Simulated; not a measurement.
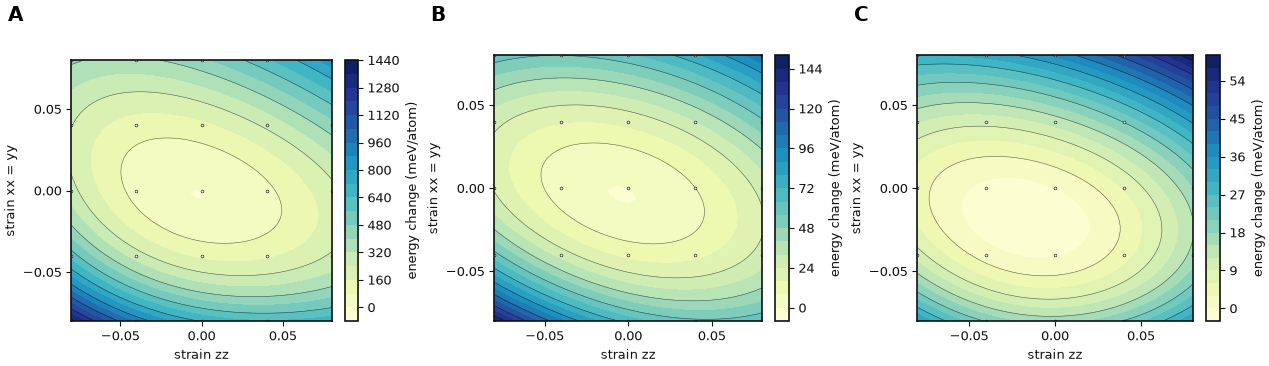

Each panel shows the map of the energy change over strain zz and strain xx = yy for one of these solids: Li, P6_3/mmc (No. 194), 21.3 Å³/atom; Na₂S, Fm-3m (No. 225), 23.2 Å³/atom; Os, P6_3/mmc (No. 194), 14.0 Å³/atom.

Method: biaxial strain in the xy plane and strain along z of a crystal, fractional coordinates fixed, by plane-wave density functional theory with PAW datasets, free energies less that of the undisturbed cell, pressure positive in compression. Level: PBEsol, no spin polarisation.

> Which panel belongs to which solid?

A is Os (energy change from 0 meV/atom to 1386 meV/atom); B is Na₂S (energy change from 0 meV/atom to 145 meV/atom); C is Li (energy change from −0.67 meV/atom to 59.38 meV/atom).

For Li, limits of the calculation: reference crystal is not relaxed.

For Na₂S, limits of the calculation: reference crystal is not relaxed.

For Os, limits of the calculation: reference crystal is not relaxed.

Run times: 74 of the runs behind this (PBEsol single point; inputs of 2 to 3 atoms) took 1.3 to 9.8 s of wall time each (median 3.8 s), on one thread of Arm Neoverse V1 or Arm Neoverse V2. The hosts were shared, so the times are rough. The program was a development build.
